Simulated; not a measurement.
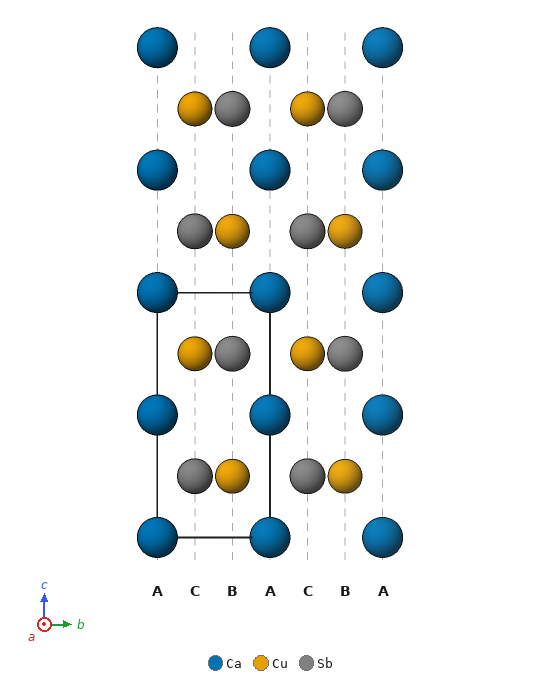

Projection along an edge of the hexagonal mesh, stacking direction c upwards. The dashed lines mark the three columns A (0, 0), B (1/3, 2/3) and C (2/3, 1/3). The sequence starts with the first layer at or above the cell's origin.

The compound is CaCuSb (space group P6_3/mmc, No. 194), taken as the end point of a relaxation at fixed volume with the program, DFT r2SCAN, scalar-relativistic, plane waves, PAW.

### Read off the stacking sequence over one period.

Ca(A) – Cu(B)+Sb(C) – Ca(A) – Sb(B)+Cu(C) (four layers in 8.39 Å).

### How are the Sb layers alone stacked?

Sb layers alone: CB, the hexagonal close-packed type.

### Which positions between or in the Sb layers do the other atoms fill?

Ca: two octahedral sites; Cu: two in-plane triangular sites (per hexagonal cell).

Heights of the layers:

```tsv
layer	atoms (column)	height (Å)	to next (Å)
1	Ca(A)	0.00	2.10
2	Cu(B)+Sb(C)	2.10	2.10
3	Ca(A)	4.20	2.10
4	Sb(B)+Cu(C)	6.30	2.10
```

Timing: the r2SCAN fixed-volume relaxation behind this (6 atoms in its input) needed 77 s (wall time) on one thread (processor not recorded). The program was a development build.
